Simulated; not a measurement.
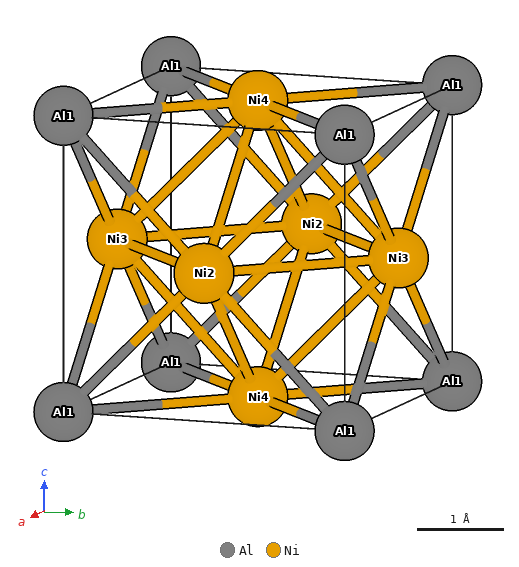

This is a crystal of AlNi3 (set up in Pm-3m). A ball-and-stick model of the cell of the calculation, seen slightly off an axis.

Level of theory: DFT PBEsol, scalar-relativistic, plane waves, PAW. Set-up: plane-wave cutoff 420 eV; k-point mesh 12 × 12 × 12; occupations gaussian; smearing width 0.1 eV; collinear spin.

Change: All lengths are scaled by +2.0 % (volume +6.0 %), the atoms keeping their fractional coordinates. No relaxation follows.

> What is the effect?

Near-neighbour distances before and after: Al–Ni 2.488 → 2.537 Å, Ni–Ni 2.488 → 2.537 Å. The space group stays Pm-3m (No. 221). It costs 22.4 meV per atom. Pressure: 0.0 GPa before, −10.4 GPa after. All forces vanish by symmetry. The absolute magnetisation per cell goes from 0.85 to 0.91 μB (net moment 0.69 and 0.73 μB).

Drawn alike, the variant:

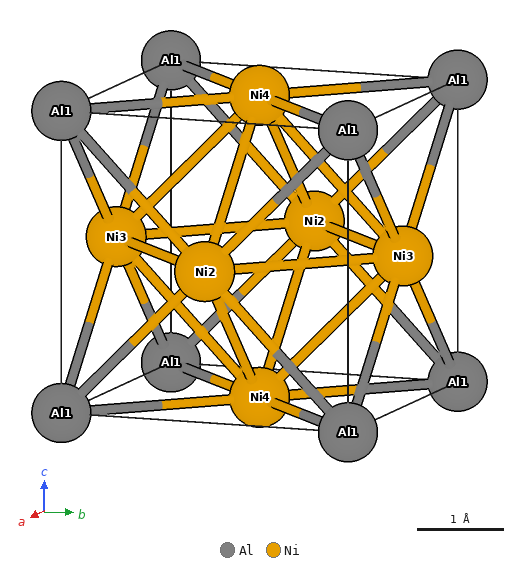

Time and hardware: of two timed runs behind this (inputs of 4 atoms), the shorter took 17 s of wall time and the longer 49 s, on one thread of AMD EPYC 7R43 (Zen 3). For example: PBEsol single point, 17 s. The hosts were shared with other jobs. The program was a development build.
